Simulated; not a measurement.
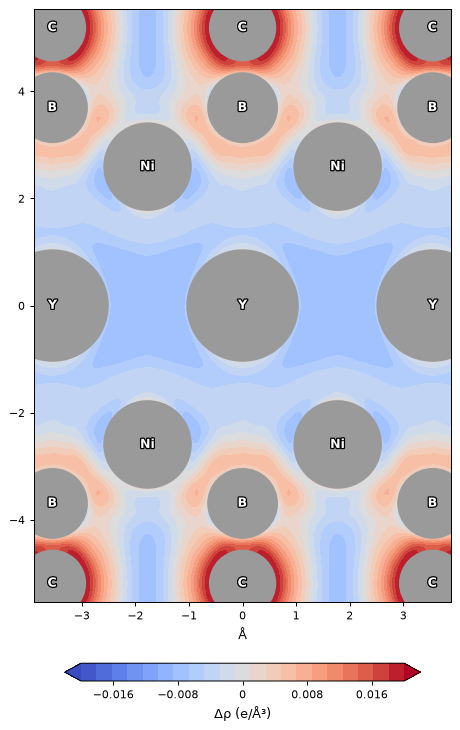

YNi$_{2}$B$_{2}$C: difference of two self-consistent densities at the same geometry, ρ(r2SCAN) − ρ(PBEsol), on the (010) plane of the conventional cell. Grey discs cover the cores, where the PAW densities can't be compared. Cores are masked to 1.0 Å (Y), 0.8 Å (Ni), 0.7 Å (B) and 0.6 Å (C).

Space group I4/mmm; computed without spin polarisation. The cell comes from a database of computed structures, not from a measurement.

Both runs: unnamed code, scalar-relativistic, plane waves and PAW, same cutoff, k-points and PAW files (made with PBE).

**What differs between the two levels of theory?**

Against PBEsol, and outside the masked cores, the largest gain lies at the edge of the masked core of C, and the largest loss, 0.009 e/Å³, lies 1.3 Å from an yttrium nucleus and 1.9 Å from a carbon one.
- Bader charges are Y +1.76, Ni −0.18, B +0.49 and C −2.38 e with PBEsol and Y +1.86, Ni −0.14, B +0.47 and C −2.52 e with r2SCAN.
- At this volume the pressure is −6 GPa with PBEsol and −3 GPa with r2SCAN.

Timing: of two timed runs behind this (inputs of 6 atoms), the shorter needed 81 s of wall time and the longer 95 s, on 2 threads of Arm Neoverse N1. The hosts were shared, so the times are rough. The program was a development build.
